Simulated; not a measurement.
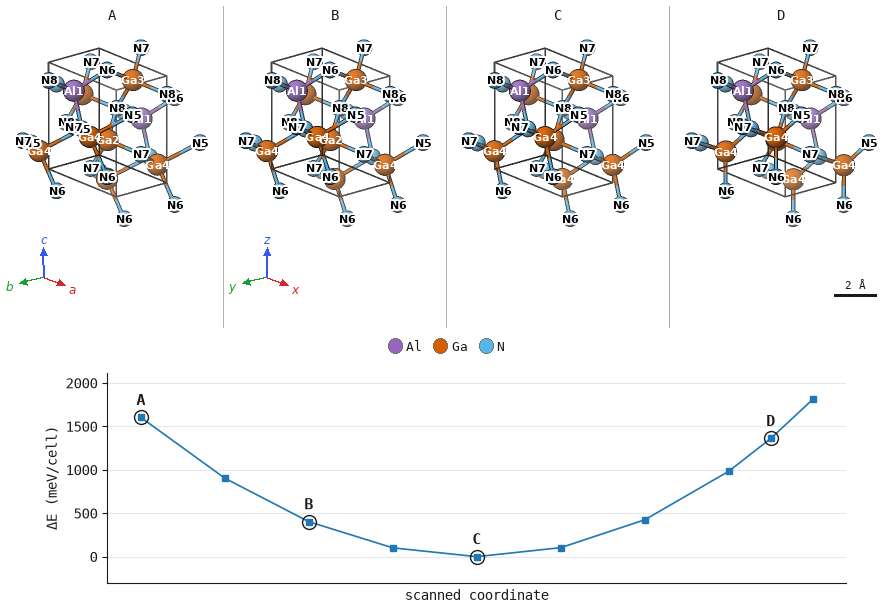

Frames of a one-coordinate scan of solid AlGa$_{3}$N$_{4}$ (Pm). Style: ball-and-stick. Shown: the cell of the calculation, from a free direction.

Theory: DFT r2SCAN, scalar-relativistic, plane waves, PAW. Settings: plane-wave cutoff 500 eV; k-point mesh 6 × 8 × 4; occupations gaussian; smearing width 0.05 eV; no spin polarisation. Energies (free energies at the smearing named) are counted from the relaxed crystal.

> Which coordinate changes from frame to frame?

Ga4 (one in each cell of 8 atoms) is moved along Cartesian [1 -1 0], all else fixed. In the frames the displacement is −0.45 Å (A), −0.225 Å (B), 0.00 Å (C), 0.3938 Å (D). The lowest computed point lies at the displacement 0.00 Å (0 meV/cell). A fit over the points gives a curvature at zero of about 16 eV/Å². The well is nearly symmetric. At the highest point the shortest interatomic distance is 1.61 Å, against 1.89 Å in the reference. The distortion takes the space group from Pm to P1.

Time and hardware: 10 of the runs behind this (r2SCAN single point; inputs of 8 atoms) needed 6.6 to 36 s of wall time each (median 27 s), on 2 threads of AMD EPYC 9R45 (Zen 5) or virtual AMD Turin (Zen 5). The hosts were shared, so the times are rough. The program was a development build.
